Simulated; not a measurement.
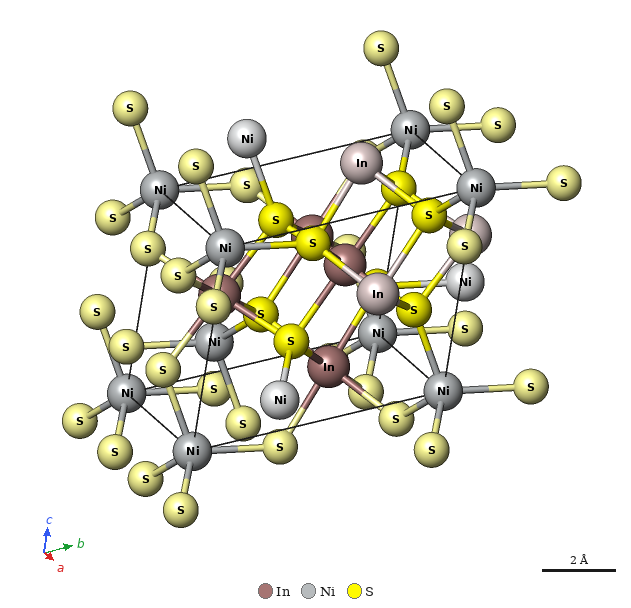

Drawn in the ball-and-stick manner and seen slightly off an axis. The frame is the simulation cell; atoms at its boundary are shown with their periodic copies. Every bond is drawn to its end, so some atoms lie outside the box, in fainter colours.

```yaml
crystal:
  lattice:
    - [0.00000, 5.34304, 5.34304]
    - [5.34304, 0.00000, 5.34304]
    - [5.34304, 5.34304, 0.00000]
  atoms:
    - { symbol: In, position: [0.62500, 0.62500, 0.62500] }
    - { symbol: In, position: [0.12500, 0.62500, 0.62500] }
    - { symbol: In, position: [0.62500, 0.62500, 0.12500] }
    - { symbol: In, position: [0.62500, 0.12500, 0.62500] }
    - { symbol: Ni, position: [0.00000, 0.00000, 0.00000] }
    - { symbol: Ni, position: [0.25000, 0.25000, 0.25000] }
    - { symbol: S, position: [0.38400, 0.38400, 0.38400] }
    - { symbol: S, position: [0.40200, 0.86600, 0.86600] }
    - { symbol: S, position: [0.38400, 0.38400, 0.84800] }
    - { symbol: S, position: [0.86600, 0.40200, 0.86600] }
    - { symbol: S, position: [0.84800, 0.38400, 0.38400] }
    - { symbol: S, position: [0.86600, 0.86600, 0.86600] }
    - { symbol: S, position: [0.38400, 0.84800, 0.38400] }
    - { symbol: S, position: [0.86600, 0.86600, 0.40200] }
```

Results below were computed with DFT, PAW plane waves, PBE; the settings were plane waves to 420 eV, Brillouin-zone sampling on a 6×6×6 mesh, Fermi-Dirac smearing of 0.1 eV, no spin polarisation (a spin-restricted run, not always the ground state).

Q: Give the Bader charge of each element.

A: In +1.32 e; Ni +0.64 e; S -0.82 e.

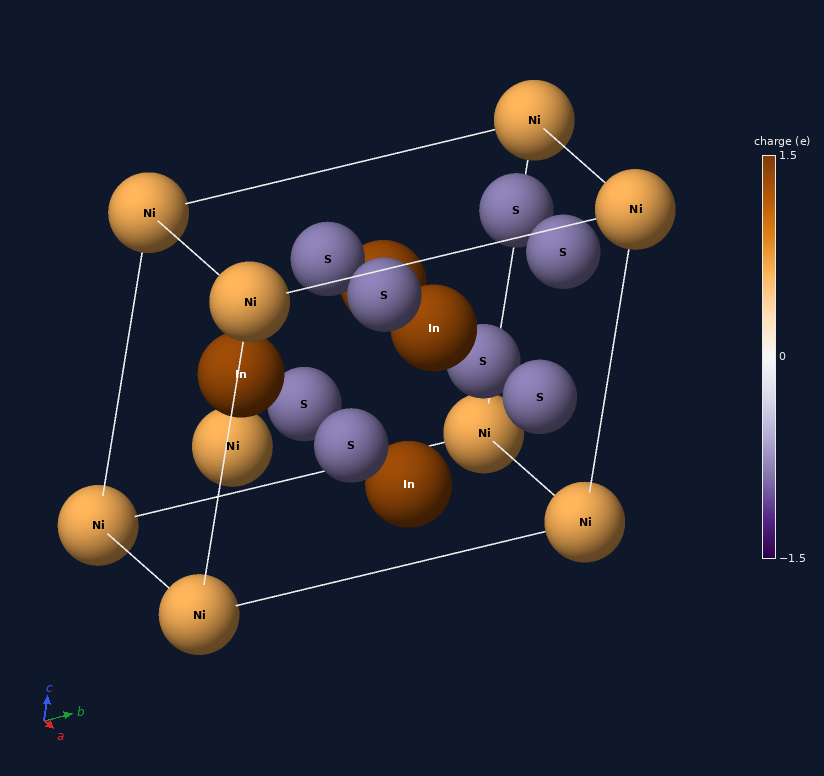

The atoms coloured by those charges.

About the cell: it is a structure as deposited in the Crystallography Open Database, scaled to 104.8 % of the listed volume, and it is unrelaxed. A calculation with the program used it as input.

At this level of theory the cell isn't at rest (force components up to 1.1 eV/Å), so its distances can differ from those at equilibrium, the more so the softer the solid.

Cost: the run behind this (14 atoms in its input) took 2.7 min (wall time) on one thread (processor not recorded). The program was a development build.
